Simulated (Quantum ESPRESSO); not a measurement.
**MoS2: 7 runs along one coordinate**

System: MoS2 (P6₃/mmc, 6 atoms in the cell).
Method: Kohn-Sham DFT of a periodic cell, PBEsol, GBRV 1.5 PBEsol, no spin polarisation (Quantum ESPRESSO 7.5).

The 7 runs differ only in the geometry, by an even scaling of the cell at fixed fractional positions. The structure derives from an entry of the Crystallography Open Database.

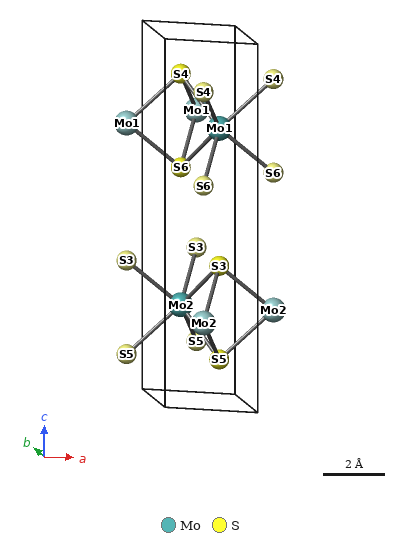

Figure 1. The structure of run 4 (ball-and-stick view of the cell of the calculation, seen slightly off an axis; neighbours outside the cell are drawn fainter; atoms are numbered from 1 in the order of the input).

**Input of run 4**
```
&CONTROL
  calculation = 'scf'
  prefix = 'pwscf'
  outdir = './tmp'
  pseudo_dir = './pseudo'
  tprnfor = .true.
  tstress = .true.
  disk_io = 'nowf'
/
&SYSTEM
  ibrav = 0
  nat = 6
  ntyp = 2
  ecutwfc = 45
  ecutrho = 360
  nbnd = 36
  occupations = 'smearing'
  smearing = 'fd'
  degauss = 0.00367493
/
&ELECTRONS
  conv_thr = 1.2d-09
  electron_maxstep = 120
  mixing_beta = 0.5
/
ATOMIC_SPECIES
Mo    95.9500 mo_pbesol_v1.uspp.F.UPF
S     32.0600 s_pbesol_v1.4.uspp.F.UPF
CELL_PARAMETERS angstrom
   3.1690000000    0.0000000000    0.0000000000
  -1.5845000000    2.7444345046    0.0000000000
   0.0000000000    0.0000000000   12.3240000000
ATOMIC_POSITIONS crystal
Mo     0.6666666667    0.3333333333    0.7500000000
Mo     0.3333333333    0.6666666667    0.2500000000
S      0.6666666667    0.3333333333    0.3770000000
S      0.3333333333    0.6666666667    0.8770000000
S      0.6666666667    0.3333333333    0.1230000000
S      0.3333333333    0.6666666667    0.6230000000
K_POINTS automatic
10 10 3 0 0 0
```

Command:
```bash
OMP_NUM_THREADS=1 mpirun -n 2 pw.x -nk 2 -in pw.in > pw.out
```

Run 3 differs from it as follows:
```diff
-   3.1690000000    0.0000000000    0.0000000000
-  -1.5845000000    2.7444345046    0.0000000000
-   0.0000000000    0.0000000000   12.3240000000
+   3.1477309028    0.0000000000    0.0000000000
+  -1.5738654514    2.7260149261    0.0000000000
+   0.0000000000    0.0000000000   12.2412860984
```

**Results, with one run withheld**

| run | volume per atom (Å³) | free energy per atom, from the lowest run given (meV) | pressure (GPa) | gap on the mesh (eV) |
| --- | --- | --- | --- | --- |
| 1 | 16.792 | 11.47 | 6.91 | 0.81 |
| 2 | 17.149 | 0.00 | 3.13 | 0.84 |
| 3 | 17.507 | ? | ? | ? |
| 4 | 17.864 | 0.18 | −3.28 | 0.88 |
| 5 | 18.221 | 10.26 | −5.99 | 0.90 |
| 6 | 18.578 | 26.06 | −8.42 | 0.92 |
| 7 | 18.936 | 46.99 | −10.59 | 0.93 |

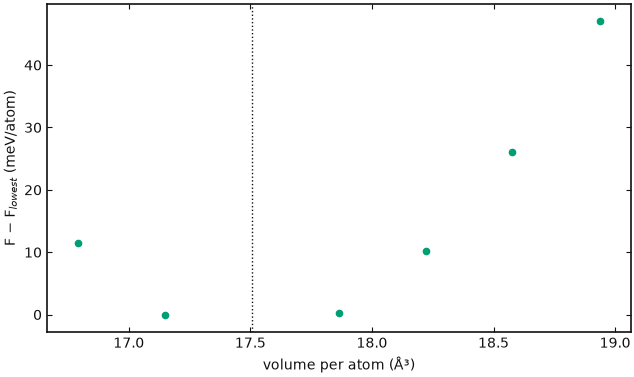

Figure 2. Free energy per atom of the runs given; the dotted line marks run 3.

Estimate the energy of run 3 from the others.

A cubic polynomial in V^(−2/3) (the Birch–Murnaghan form), fitted to the 6 runs given, misses them by at most 0.02 meV per atom. With x = V^(−2/3) − 0.14616 Å⁻², it reads F = 0.84515 − 3893.1 x + 8.6922e+05 x² + 1.5113e+06 x³ (meV per atom). At run 3 it gives −3.49 meV per atom, and the run itself gives −3.49. The slope of the fit gives a pressure −dF/dV of −0.11 GPa there, and the run prints −0.25 GPa. The two needn't agree exactly: the fit is approximate, and the printed stress carries an error of its own. The fit has its minimum at 17.495 Å³ per atom, where V d²F/dV² gives 158 GPa. Cell shape and fractional positions are held, so this is the stiffness under even scaling; the relaxed bulk modulus wasn't computed and can be far lower in a crystal of layers, chains or molecules like this one. The gap on the mesh goes, without turning, from 0.81 eV in run 1 to 0.93 eV in run 7; run 3 has 0.86 eV. These are gaps of this functional on this mesh, which can miss the band edges; they aren't the measured gap.

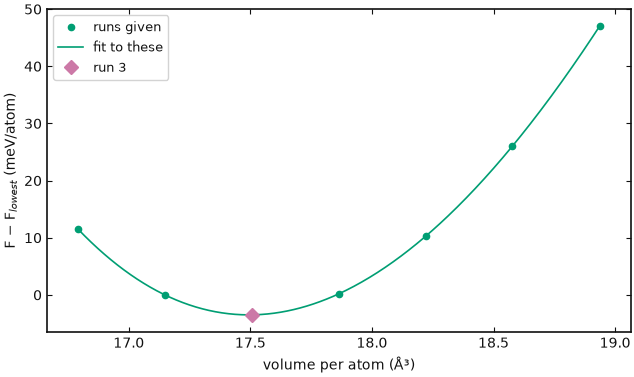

Figure 3. The fit and the withheld run.

**Some lines of the output (run 3)**
```
[...]
     number of k points=    28  Fermi-Dirac smearing, width (Ry)=  0.0037
     total energy              =    -375.08877942 Ry
     total energy              =    -375.09030322 Ry
     total energy              =    -375.14492580 Ry
     total energy              =    -375.15135728 Ry
     total energy              =    -375.15158494 Ry
     total energy              =    -375.15161649 Ry
     total energy              =    -375.15161926 Ry
     total energy              =    -375.15161937 Ry
     the Fermi energy is    11.6383 ev
!    total energy              =    -375.15161937 Ry
     The total energy is F=E-TS. E is the sum of the following terms:
     Computing stress (Cartesian axis) and pressure
          total   stress  (Ry/bohr**3)                   (kbar)     P=       -2.50
```

Cost: 7 timed runs behind this (PBEsol single point; inputs of 6 atoms) took 43 to 67 s of wall time each (median 46 s), on 2 MPI ranks of Arm Neoverse V1. The hosts were shared, so the times are rough.
